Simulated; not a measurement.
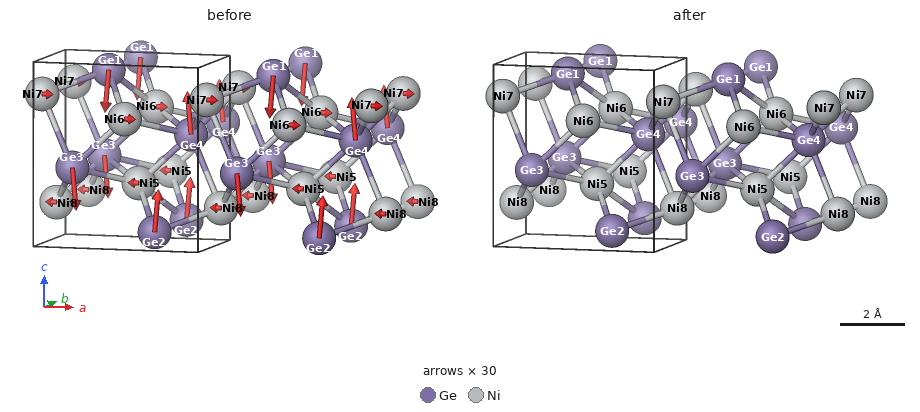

The structure of crystalline NiGe (set up in Pnma) before (left) and after (right) a relaxation, at one scale. The red arrows give the displacements (the part carried along by the change of the cell is left out), magnified 30 times.

A ball-and-stick model of the cell of the calculation, repeated 2 × 2 × 1 with one cell outlined, seen slightly off an axis.

The run lets cell and atoms move.

These are results of Kohn-Sham DFT of a periodic cell, PBEsol, built-in PAW, not measurements.

The input:
```yaml
crystal:
  lattice:
    - [5.381, 0.0, 0.0]
    - [0.0, 3.428, 0.0]
    - [0.0, 0.0, 5.811]
  atoms:
    - { symbol: Ge, position: [0.312, 0.75, 0.917] }
    - { symbol: Ge, position: [0.688, 0.25, 0.083] }
    - { symbol: Ge, position: [0.188, 0.25, 0.417] }
    - { symbol: Ge, position: [0.812, 0.75, 0.583] }
    - { symbol: Ni, position: [0.495, 0.75, 0.31], spin: 1.0 }
    - { symbol: Ni, position: [0.505, 0.25, 0.69], spin: 1.0 }
    - { symbol: Ni, position: [0.005, 0.25, 0.81], spin: 1.0 }
    - { symbol: Ni, position: [0.995, 0.75, 0.19], spin: 1.0 }
hamiltonian:
  xc: pbesol
  pseudopotentials: { kind: paw }
magnetization:
  spin_polarized: true
kpoints:
  mp_grid: { grid: [5, 8, 5] }
scf:
  occupations: { method: fermi_dirac, width: 0.05 }
output:
  forces: true
  stress: true
  eigenvalues: true
relax:
  f_tol: 0.01
  max_steps: 40
  cell: { stress_tol: 0.05 }
```

Command:
```bash
dft run input.yaml --threads 4 --pin off --max-ram 11264MiB --backend cpu --events-out ev --progress --plain --runs-dir out
```

Summarise the run.

Answer. The largest moves relative to the cell, 0.046 Å, are those of Ge1, Ge2, Ge3 and Ge4. Ge1 goes along −c. Largest moves by element: Ge 0.046 Å, Ni 0.013 Å. The volume changes by −2.2 %, with a 5.381 → 5.249 Å (−2.5 %), b 3.428 → 3.487 Å (+1.7 %), c 5.811 → 5.728 Å (−1.4 %). Among the contacts that change: Ge1–Ni7 2.460 → 2.430 Å, Ge1–Ni6 2.399 → 2.382 Å, Ge1–Ni8 2.329 → 2.321 Å. Among the angles between lasting bonds that change: Ni5–Ge3–Ni5 88.3° → 91.7°, Ge2–Ni8–Ge2 88.3° → 91.7°, Ni8–Ge3–Ni8 91.2° → 94.1°. The space group stays Pnma (No. 62). The energy falls by 6.8 meV per atom in 4 accepted moves (6 points after the start). Largest force component: 0.14 eV/Å at the start, 0.0045 eV/Å at the end. The pressure goes from −3.24 to 0.02 GPa. The line search rejected the trial step at point 3 of the run, counted from 0. The SCF was repeated once at an unchanged geometry on a basis and grid sized afresh for the cell, which shifted the energy by 0.1 meV per atom at most. The program noted that the starting moments weren't kept.

Run time: the PBEsol cell relaxation behind this (8 atoms in its input) took 2.5 min on 4 threads of Arm Neoverse V2, with a peak memory of 0.92 GiB. The host was shared, so the time is rough. The program was a development build.
